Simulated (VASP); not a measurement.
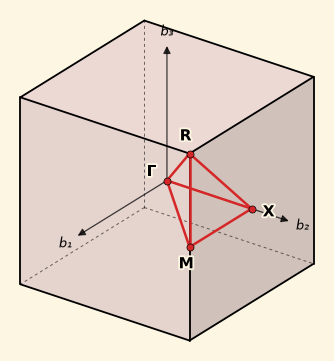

Crystal: NdCd, a cell listed in the Materials Project, as set up for an electronic-structure calculation. The first Brillouin zone and its special points. The drawing is computed from the coordinates (standard cell, symmetry found to 0.002 Å).

Space group Pm-3m (No. 221); a = 3.845 Å, b = 3.845 Å, c = 3.845 Å, α = 90.00°, β = 90.00°, γ = 90.00°.

Labels and path follow the convention of Hinuma et al. (2017), as computed by seekpath; the arrows show the directions of the reciprocal primitive vectors b₁, b₂, b₃, in which coordinates are given; lengths include the factor 2π.

> List the special points with their coordinates and distances from Γ.

| point | k₁ | k₂ | k₃ | length of k (1/Å) |
| --- | --- | --- | --- | --- |
| Γ | 0 | 0 | 0 | 0.000 |
| R | 1/2 | 1/2 | 1/2 | 1.415 |
| M | 1/2 | 1/2 | 0 | 1.156 |
| X | 0 | 1/2 | 0 | 0.817 |

> What is the zone's volume?

(2π)³ over the primitive cell's volume of 56.83 Å³: 4.36 Å⁻³.

The PBE single point behind this (2 atoms in its input) took 70 s on one MPI rank of Intel Xeon Platinum 8488C (Sapphire Rapids). Launch command: `mpirun -np 1 vasp_std > vasp.out`. The host was shared with other jobs.
